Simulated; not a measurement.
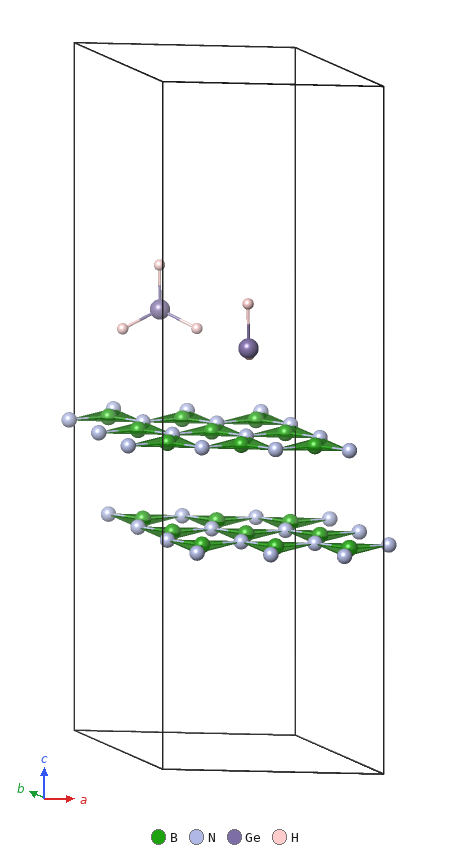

Drawn in the polyhedral manner and seen from the side at a slight tilt. Atoms at the boundary of the simulation cell (the box) are drawn once for each face, edge or corner they touch. Some atoms of the next cells are drawn as well.

GeB18H4N18, a = 7.52 Å, b = 7.52 Å, c = 23.64 Å, α = 90.00°, β = 90.00°, γ = 120.00°.

The numbers come from an electronic-structure code, DFT PBE+D3(BJ), scalar-relativistic, plane waves, PAW, using E_cut = 420 eV, a 3×3×1 mesh of k-points, Gaussian smearing of 0.05 eV, no spin polarisation.

> Is it conducting or gapped at this level?

An insulator at this level, with a gap of 4.46 eV on the k-mesh (the true edges may lie between mesh points, so the gap can be somewhat smaller).

The structure was taken from a structure as deposited in the Crystallography Open Database, from which, or from its relaxed cell, a slab was cut and an adsorbate added. The atoms were relaxed in a fixed cell with DFT PBE+D3(BJ), scalar-relativistic, plane waves, PAW, but for 18 held in place.

Cost: the PBE+D3(BJ) relaxation behind this (41 atoms in its input) took 10 min of wall time on 4 threads of Arm Neoverse V2, with a peak memory of 3 GiB. The host was shared with other jobs. The program was a development build.
